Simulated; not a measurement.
# Fermi surface of GaIr in space group Pm-3m

```
Ga Ir
1.0
     3.00400    0.00000    0.00000
     0.00000    3.00400    0.00000
     0.00000    0.00000    3.00400
Ga Ir
1 1
Direct
  0.00000 0.00000 0.00000
  0.50000 0.50000 0.50000
```

Computed with an electronic-structure code, DFT r2SCAN, scalar-relativistic, plane waves, PAW; levels and slopes on a dense k mesh at the converged density. No spin polarisation. The levels come from a k mesh of 34×34×34 points. Unrelaxed database geometry (residual pressure 6 GPa).

## 1. The sheets

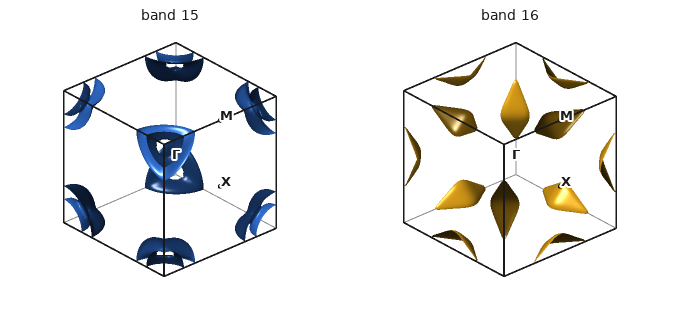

The figure shows the computed Fermi surface of this crystal. Each panel holds one band. The brighter face of a sheet looks towards empty states.

Question: What does each sheet look like, and where are the electron and hole pockets?

Answer: Two bands cross the Fermi level; this is a three-dimensional metal.

Band 15: one hole pocket in a ring or shell around R (3.0 % of the zone).
Band 16: three electron pockets centred at M (each 1.0 % of the zone).
A pocket cut by a face of the zone is counted once with the part on the opposite face.

Question: What does the calculation give for N(E_F) and the Drude plasma frequency?

Answer: The density of states at the Fermi level is 0.45 states/eV per primitive cell. The intraband plasma frequency is 4.5 eV in all directions.

## 2. Speeds

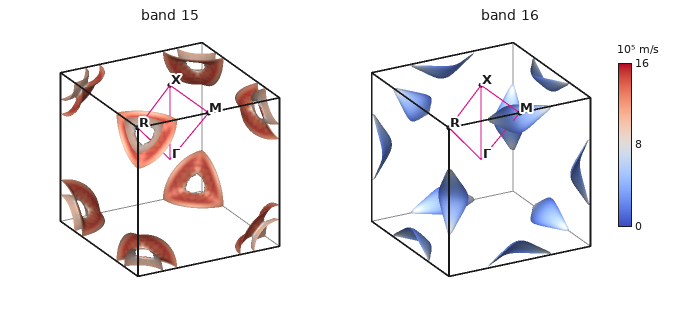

Fermi surface of this crystal, coloured by the Fermi speed.

Question: How fast are the electrons on each sheet?

Answer: Band 15: 8.6 to 15 × 10⁵ m/s over most of the sheet, 12 × 10⁵ m/s on average over states. Band 16: 1.9 to 7.8 × 10⁵ m/s over most of the sheet, 3.5 × 10⁵ m/s on average over states.

Question: Which of these bands adds most to the density of states at the Fermi level?

Answer: Band 16, with 0.31 of 0.45 states/eV per cell.

## 3. Cuts and bands

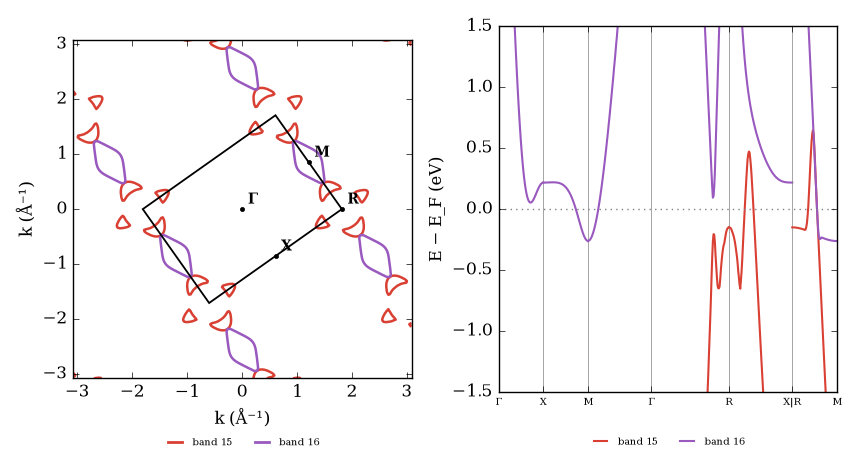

This crystal: cut through the Fermi surface in the plane through Γ, R and M, and the bands that cross the Fermi level.

Question: Give each band's level at the labelled points, in eV from the Fermi level.

Answer:
```csv
band,Γ,R,M,X
band 15,below,−0.15,below,below
band 16,above,above,−0.26,+0.22
```

Negative values are filled states; "above" and "below" lie outside the plotted window.

## 4. Weight on the atoms

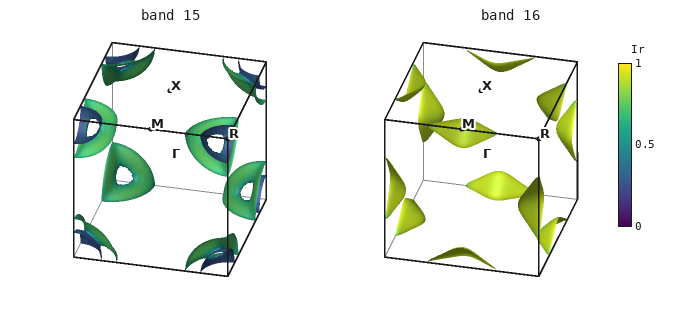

Fermi surface of this crystal, coloured by the weight of the states on Ir (Voronoi cells).

Question: On which elements do the states at the Fermi level lie?

Answer: Band 15: Ir (55 %) and Ga (45 %). Band 16: Ir (90 %) and Ga (10 %).

## 5. Nesting

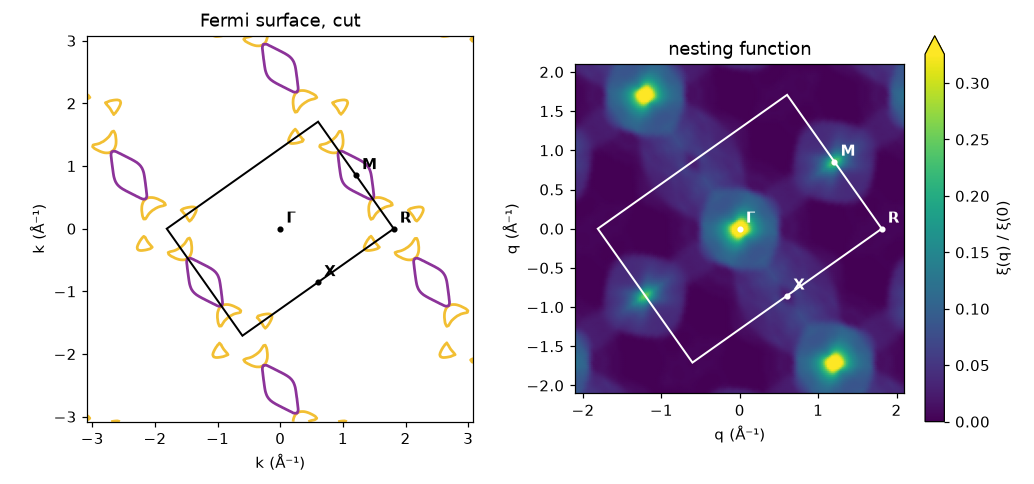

This crystal: a cut of the Fermi surface and the nesting function ξ(q) = Σ δ(ε_k) δ(ε_k+q) over all sheets (each δ a Gaussian as wide as the level changes between mesh points, at least 0.03 eV; heights depend on it), both in the plane through Γ, R and M.

Question: Where is the strongest nesting away from q = 0?

Answer: The highest maximum lies at M, at q = (−0.50, 0.00, −0.50) in units of the primitive reciprocal vectors. It reaches 0.30 of the value at q = 0, against a mean of 0.04. A peak of ξ alone doesn't prove an instability there.

Spin-orbit coupling is left out; with Ir it can split, shift or remove sheets. Necks and pockets thinner than about two mesh steps aren't resolved, so separate pockets may in truth be joined.

Time for the whole run: 66 s on 1 thread of Intel(R) Xeon(R) Platinum 8259CL CPU @ 2.50GHz (Skylake/Cascade Lake) (shared host), peak memory 0.74 GiB.
